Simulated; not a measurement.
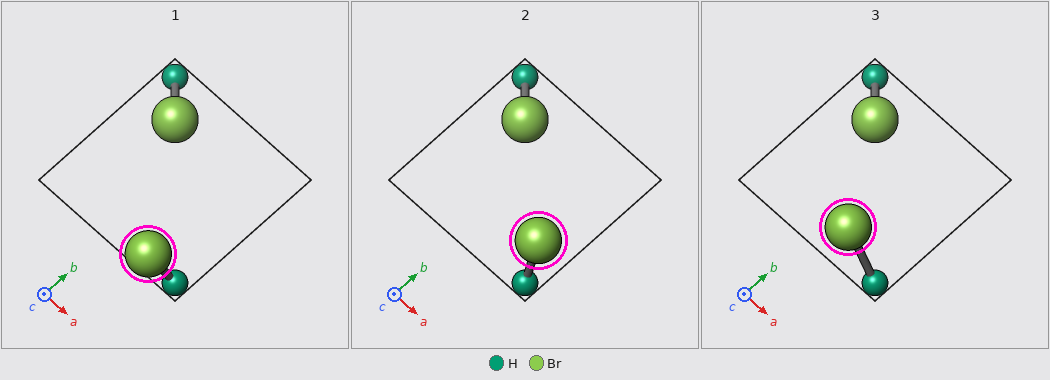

HBr (Cmc2_1, No. 36; 4 atoms in the cell). Atom Br3 is moved over a plane while all other atoms and the cell stay fixed (its periodic images move with it) (x along [1 0 0], y along [0 −1 0], z along [0 0 −1] of the conventional cell). The first coordinate is: shift of Br3 along x; the second: shift of Br3 along y. The grid has 5 × 5 points; 15 points were computed and 10 follow by symmetry. Energies are in eV per cell, from the lowest grid point. The reference cell is the one listed in the database, not relaxed at this level. Theory: DFT LDA, scalar-relativistic, plane waves, PAW. Settings: cutoff 420 eV, k-mesh 6×6×4 in the order of the run's cell vectors, gaussian smearing 0.05 eV, no spin polarisation.

The numbered pictures are structures from this grid. Rings mark the moved atoms.

Question: Rank them by energy, lowest first.

Answer: 2, at shift of Br3 along x = 0.3 Å, shift of Br3 along y = 0.0 Å: 0.00 eV; 1, at shift of Br3 along x = −0.6 Å, shift of Br3 along y = −0.3 Å: 0.20 eV; 3, at shift of Br3 along x = −0.6 Å, shift of Br3 along y = 0.3 Å: 0.50 eV.

The map, with the structures marked:

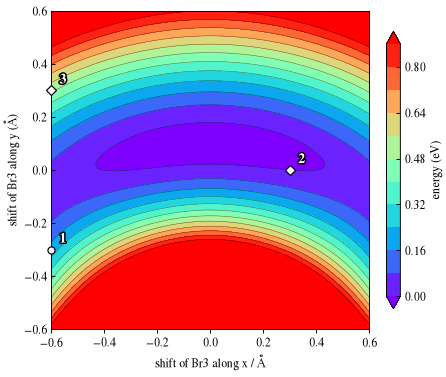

In the figure: filled contours, one colour for all values above the top of the scale. Between grid points the surface is interpolated.
